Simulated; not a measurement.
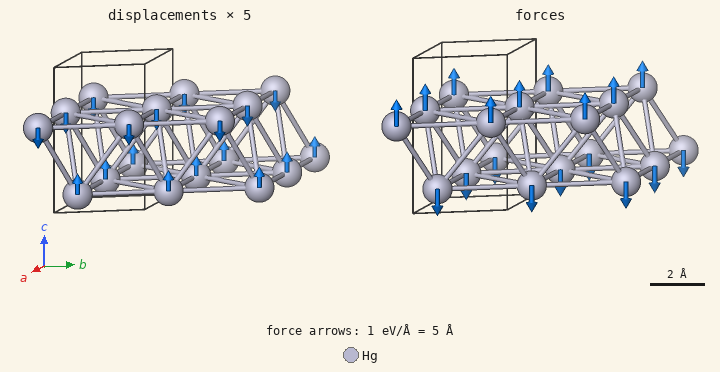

Left: a symmetric starting cell of Hg, with blue arrows for the displacements applied to it (without the part that the change of the cell carries along). Right: the displaced structure with the computed forces. Besides, the cell is strained by +6.8 % along c and +3.8 % across it (volume +14.9 %). Style: ball-and-stick. Shown: the cell of the calculation, repeated 3 × 3 × 1 with one cell outlined, slightly off an axis.

Computed with DFT PBE, scalar-relativistic, plane waves, PAW. Set-up: plane-wave cutoff 420 eV; k-point mesh 12 × 12 × 8; occupations gaussian; smearing width 0.05 eV; no spin polarisation.

Where do the forces point?

Answer. Atoms are displaced by 0.16 Å relative to the cell. No relaxation follows. The starting cell wasn't computed here and needn't be at equilibrium, so the pressure needn't be due to the change alone. The pressure is 0.1 GPa (not all of it need come from the change, since the unchanged cell can be under pressure at this level too). The largest forces, 0.21 eV/Å, act on 2 Hg atoms of the calculation's cell. The forces point straight back along the displacements (cosine −1.00). Some distances before and after: Hg–Hg 3.395 → 3.333 to 3.855 Å, Hg–Hg 3.462 → 3.592 Å. The space group (tolerance 0.01 Å) goes from P6_3/mmc (No. 194) to P-3m1 (No. 164).

The PBE single point behind this (2 atoms in its input) took 17 s (wall time) on one thread (processor not recorded). Launch command: `dft run input.yaml --threads 1 --pin off --max-ram 1331MiB --backend cpu --events-out ev --progress --plain --runs-dir out`. The program was a development build.
